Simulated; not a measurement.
Read the following structure.

```
CELL_PARAMETERS angstrom
3.84672 0.00000 0.00000
-1.92336 3.33136 0.00000
0.00000 0.00000 15.59023
ATOMIC_POSITIONS crystal
Zn 0.00000 0.00000 0.52997
Zn 0.00000 0.00000 0.12618
Zn 0.66667 0.33333 0.73184
Zn 0.33333 0.66667 0.32806
S 0.00000 0.00000 0.68118
S 0.00000 0.00000 0.27739
S 0.66667 0.33333 0.07578
S 0.33333 0.66667 0.47956
```

Q: What does this file describe?

A: The solid is ZnS. Its lattice is primitive hexagonal, its space group P3m1 (No. 156). Content of the cell: 4 Zn, 4 S (Z = 4). With all contacts inside bonding distance counted, the coordination numbers are Zn 3 to 4 (mean 3.8) and S 3 to 4 (mean 3.8). The contacts within bonding distance build ZnS layers parallel to (001).

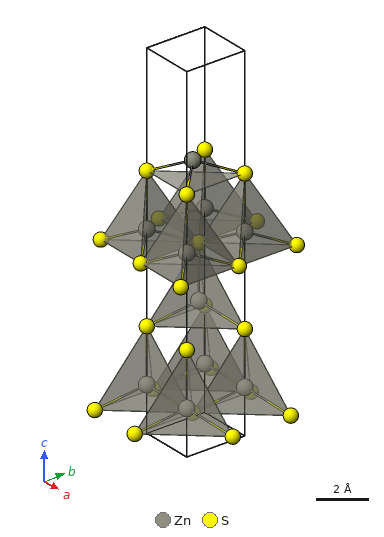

Drawn in the polyhedral manner and seen slightly off an axis. Atoms at the boundary of the conventional unit cell (the box) are drawn once for each face, edge or corner they touch. Some atoms of the next cells are drawn as well.

Origin of the cell: a structure as deposited in the Crystallography Open Database. The crystal was then opened or pressed together across a cut. An electronic-structure calculation with the program was run on it.

At this level of theory the run's own cell isn't at rest (forces up to 1.2 eV/Å), so its distances can differ from those at equilibrium, the more so the softer the solid.

Cost: a run of the PBE single point behind this (8 atoms in its input) took 12 s of wall time on 2 threads of Intel Xeon Platinum 8259CL (Skylake/Cascade Lake), with a peak memory of 0.55 GiB. Command: `dft run input.yaml --threads 2 --pin off --max-ram 5120MiB --backend cpu --events-out ev --progress --plain --runs-dir out`. The host was shared with other jobs. The program was a development build.
